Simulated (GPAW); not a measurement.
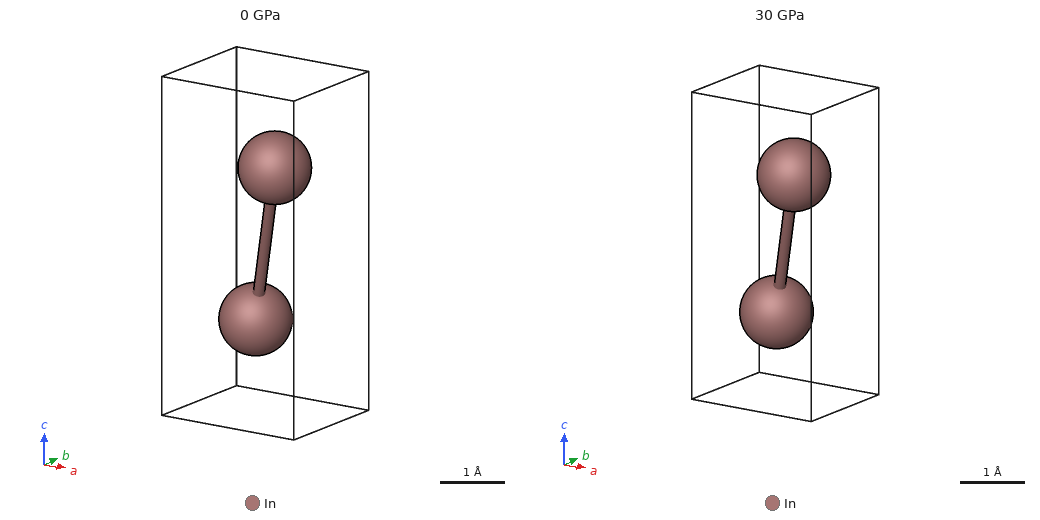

In, hexagonal close-packed (Mg type), space group P6₃/mmc (No. 194), relaxed (cell and atoms) under a series of hydrostatic pressures; the conventional cell is drawn at the lowest and the highest, to one scale (sticks follow a distance rule). The start was a structure listed in the Materials Project. This isn't the form of In at room conditions, which is tetragonal.

Alike in all runs: GPAW 26.7.0; functional PBEsol; potentials PAW data sets generated in the run's folder for this functional; cutoff 600 eV; k mesh 7 × 7 × 4 on the run's cell of 2 atoms; occupations fermi-dirac, width 0.05 eV; no spin polarisation; no spin-orbit coupling.

```tsv
pressure (GPa)	volume (Å³/atom)	a (Å)	c (Å)
0.0	25.231	3.290	5.385
2.0	?	?	?
5.0	23.164	3.197	5.235
10.0	21.796	3.133	5.128
20.1	19.979	3.043	4.984
30.1	18.750	2.979	4.880
```

What equation of state do the given rows imply, and what volume does it predict for the missing row?

Answer. The fit gives V0 = 25.22 Å³/atom, B0 = 47 GPa and B0′ = 5.1, which puts the volume at 2.0 GPa at 24.27 Å³/atom. The run gave volume 24.272 Å³/atom; a 3.247 Å; c 5.316 Å.

Which axis yields most up to 30 GPa?

Answer. The axes shrink nearly alike: a −9.4 %, c −9.4 %, against −25.7 % in volume.

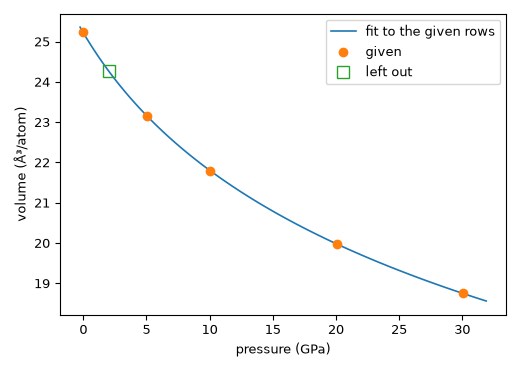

Volume against pressure, with the fit. The structure was kept in its own symmetry, so a change to another phase within this range wouldn't be seen.

Caveat: later steps reuse the first step's grids.

Run times: 6 timed runs behind this (PBEsol cell relaxation; inputs of 2 atoms) took 61 s to 1.8 min of wall time each (median 1.7 min), on one thread of Arm Neoverse V1. The hosts were shared, so the times are rough.
